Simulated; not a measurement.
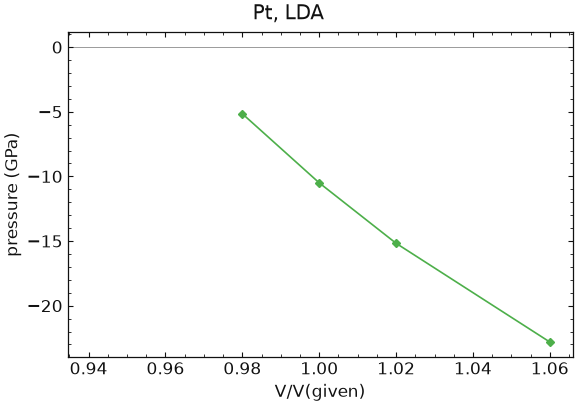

The plot gives the computed pressure against V/V(given) for Pt, space group Fm-3m (No. 225).

Cell as given: a = 2.788 Å, b = 2.788 Å, c = 2.788 Å, α = 60.00°, β = 60.00°, γ = 60.00°; 1 atom.

How it was computed, with an electronic-structure code: periodic Kohn-Sham DFT of a crystal at fixed atoms, scaled to the stated factor times the given cell; pressure positive in compression. Level: LDA.

method frozen-core PAW; relativity scalar; k mesh 16×16×16; occupations Fermi–Dirac; smearing width 0.05 eV; wave cutoff 420 eV; PAW set soft_2.

V(given) is 15.33 Å³/atom.

The point at V/V(given) 0.941 is left out of the plot. What does the calculation give there?

```tsv
V/V(given)	pressure (GPa)
0.941	7.7
```

Limits of the calculation: PAW files made with PBE; no spin-orbit coupling on heavy atoms.

Cost: 5 timed runs behind this took 2.7 to 6.3 s of wall time each (median 2.8 s), on one thread (processor not recorded). The program was a development build.
